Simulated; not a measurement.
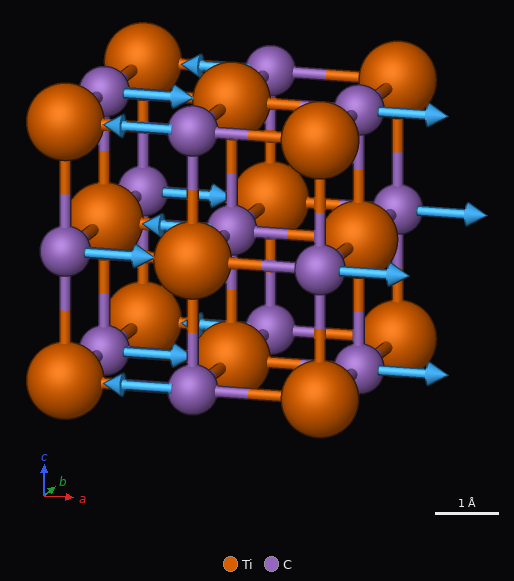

Normal modes of solid TiC, space group Fm-3m (No. 225), at the zone centre of a doubled cell. The levels lie at 297 (×2), 368, 538 (×2), 540 (×3), 602 cm⁻¹. One mode is drawn. Displacements are drawn as blue arrows; their common scale and sign are arbitrary. Style: ball-and-stick. Shown: the conventional cell (2 times the calculation's cell), slightly off an axis. Lengths and directions refer to the drawn axes.

The calculation used DFT PBEsol, scalar-relativistic, plane waves, PAW. Set-up: plane-wave cutoff 420 eV; k-point mesh 20 × 20 × 14; occupations gaussian; smearing width 0.15 eV; no spin polarisation.

Question: Which of these frequencies is the drawn mode's?

Answer: The level at 602 cm⁻¹. This is a non-degenerate mode, the highest level (the three translations aside). The Ti atoms hardly move; atoms of one kind move against one another, with no net shift of their sublattice; it stretches short C–Ti bonds (2.15 Å). It changes sign from one half of the doubled cell to the other: it belongs to the zone boundary, q = (0, 1/2, 1/2) in the reciprocal vectors of the undoubled cell.

Run time: the PBEsol phonon run behind this needed 2.2 min (wall time) on 2 threads of Arm Neoverse V2, with a peak memory of 1.1 GiB. The command was `dft run input.yaml --threads 2 --pin off --max-ram 5120MiB --backend cpu --events-out ev --progress --plain --runs-dir out`. The host was shared, so the time is rough. The program was a development build.
